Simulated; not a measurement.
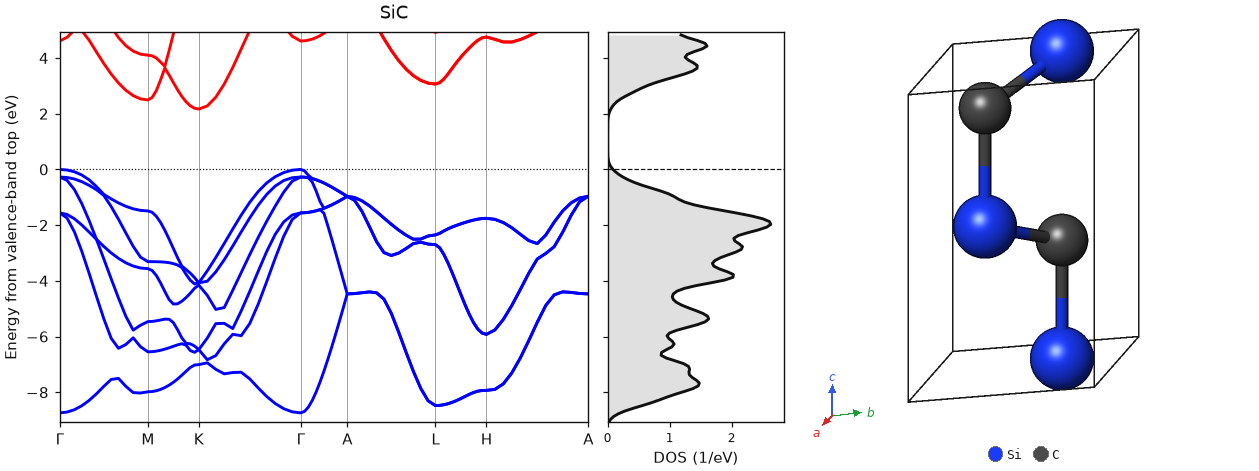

Describe the figure.

Band structure and density of states of wurtzite SiC, space group P6_3mc, 4 atoms in the cell (a = 3.076 Å, c = 5.048 Å (hexagonal axes)), beside the structure. PBEsol, all-electron LAPW, non-relativistic, no spin polarisation, no spin-orbit coupling, 10×10×5 k mesh, Fermi-Dirac smearing of 0.05 eV. Energies are counted from the top of the valence band. The path runs straight from each named point to the next. The DOS curve is built from the levels of the k mesh with Gaussians 0.55 eV wide, which also blur the band edges; ripples of that width can come from the mesh.

The material is gapped. The gap along this path is 2.17 eV and indirect, from the valence-band top at Γ to the conduction-band bottom at K; the smallest direct gap is 3.98 eV, at M. The top valence level at Γ is a single band, not degenerate (spin aside). The direct gaps are 3.98 eV at M, 5.42 eV at L and 6.24 eV at K. Within the window shown, the tallest peak of the filled states lies 2.0 eV under the valence-band top, at about 2.6 states per eV and cell.

LDA, GGA and most meta-GGA functionals understate gaps.

Cost: the PBEsol band structure behind this (4 atoms in its input) took 17 s on 2 threads of Intel Xeon Platinum 8375C (Ice Lake). The command was `dft run input.yaml --threads 2 --pin off --max-ram 8192MiB --backend cpu --events-out ev --progress --plain --runs-dir out`. The host was shared with other jobs. The program was a development build.
